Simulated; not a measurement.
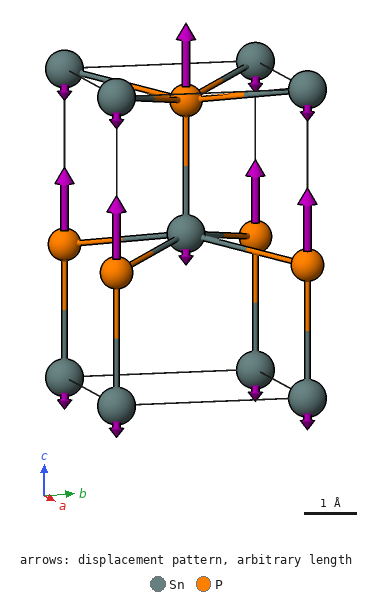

Lattice vibrations of a crystal of SnP, space group I4mm (No. 107), at the zone centre. The optical levels lie at 187 (×2), 233 cm⁻¹. One mode is drawn. Displacements are drawn as purple arrows; their common scale and sign are arbitrary. A ball-and-stick model of the conventional cell (2 times the calculation's cell), seen slightly off an axis. Lengths and directions refer to the drawn axes.

Level of theory: DFT PBE, scalar-relativistic, plane waves, PAW. Settings: plane-wave cutoff 420 eV; k-point mesh 20 × 20 × 20; occupations fermi dirac; smearing width 0.15 eV; no spin polarisation.

The frequencies depend somewhat on the k-mesh and the smearing.

### Which of these frequencies is the drawn mode's?

The level at 233 cm⁻¹. This is the A₁ mode, the highest optical level, infrared- and Raman-active by symmetry. The P sublattice moves against the Sn sublattice, along c; it stretches the shortest P–Sn bonds (2.64 Å); the kinetic energy is shared as P 79 %, Sn 21 %. The crystal is a metal, so free carriers screen the infrared response.

The PBE phonon run behind this took 9.7 min (wall time) on one thread of Intel Xeon at 2.7 GHz, with a peak memory of 2 GiB. Command: `dft run input.yaml --threads 1 --pin off --max-ram 2560MiB --backend cpu --events-out ev --progress --plain --runs-dir out`. The host was shared, so the time is rough. The program was a development build.
